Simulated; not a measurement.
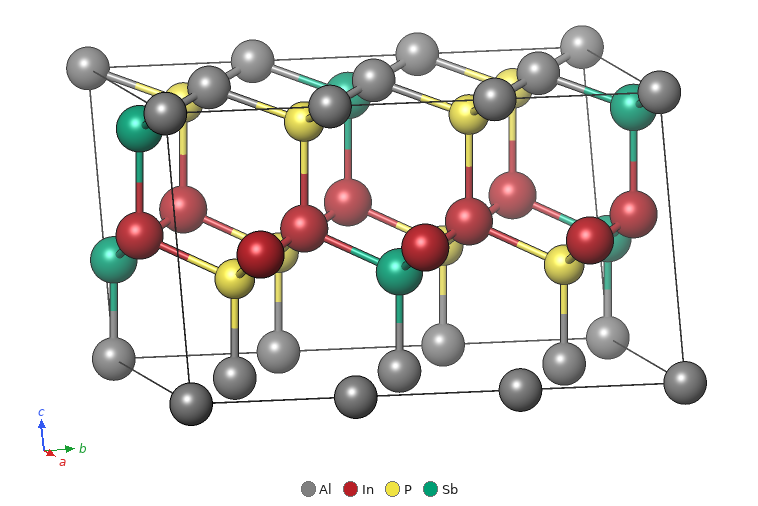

An orthographic ball-and-stick view of the structure, slightly off an axis. One conventional unit cell is framed, with atoms on its boundary repeated.

Lattice: a = 7.24 Å, b = 12.54 Å, c = 7.25 Å, α = 90.00°, β = 109.44°, γ = 90.00°.

Contacts drawn as bonds: Al–P up to 2.96 Å, Al–Sb up to 3.18 Å, In–P up to 3.24 Å, In–Sb up to 3.31 Å (cut-off distances).

The composition is Al3In3Sb2P4.

> Which of the Bravais lattices applies?

Base-centred monoclinic.

> Is the bonded network molecular, chain-like, layered or three-dimensional?

The bonds build a three-dimensional framework.

The starting point was a structure listed in the Materials Project, with elements exchanged, so it need not be a known form of the compound. Earlier steps of the study, as a rule a relaxation of our own, may have changed the cell and positions, so they can lie some per cent off the listed ones. It was set up as input for a calculation with the program.

The r2SCAN cell relaxation behind this (12 atoms in its input) was stopped at its time limit after 8.5 min of wall time on 2 threads of Arm Neoverse V2, with a peak memory of 1.7 GiB. The host was shared, and the program was a development build.
